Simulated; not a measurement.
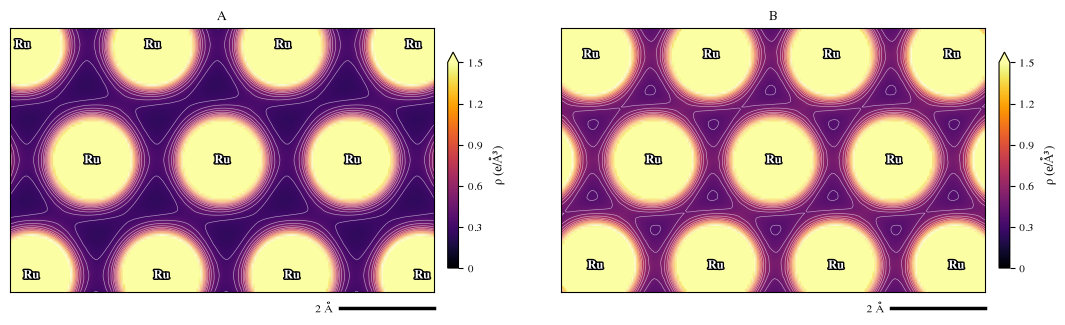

Ru. The valence pseudo-density of two cells that differ in size and shape, on the (100) plane of each (indices in the axes of the calculation cell), at one length scale and on one colour scale: A has 16.0 Å³ an atom and B 12.3.

Method: DFT PBE, scalar-relativistic, plane waves, PAW.

In a PAW calculation such maps are meaningful between the atoms, not at the nuclei.

The larger cell:

```
Ru
1.0
    -0.06668    1.96700    1.96700
     1.96700   -0.06668    1.96700
     1.96700    1.96700   -0.06668
Ru
1
Cartesian
  0.0000 0.0000 0.0000
```

The smaller cell: a = 2.570 Å, b = 2.570 Å, c = 2.570 Å, α = 61.21°, β = 61.21°, γ = 61.21°.

Q: What does the compression do to the bonding and the properties?

A: From the larger cell to the smaller, the shortest Ru–Ru contact goes from 2.78 to 2.57 Å, and the density at its midpoint from 0.33 to 0.49 e/Å³; the pressure goes from −30 to 47 GPa.

Time and hardware: of two timed runs behind this (PBE single point), the shorter took 4.4 s of wall time and the longer 6.3 s, on one thread of Intel Xeon 6975P-C (Granite Rapids). The hosts were shared, so the times are rough. The program was a development build.
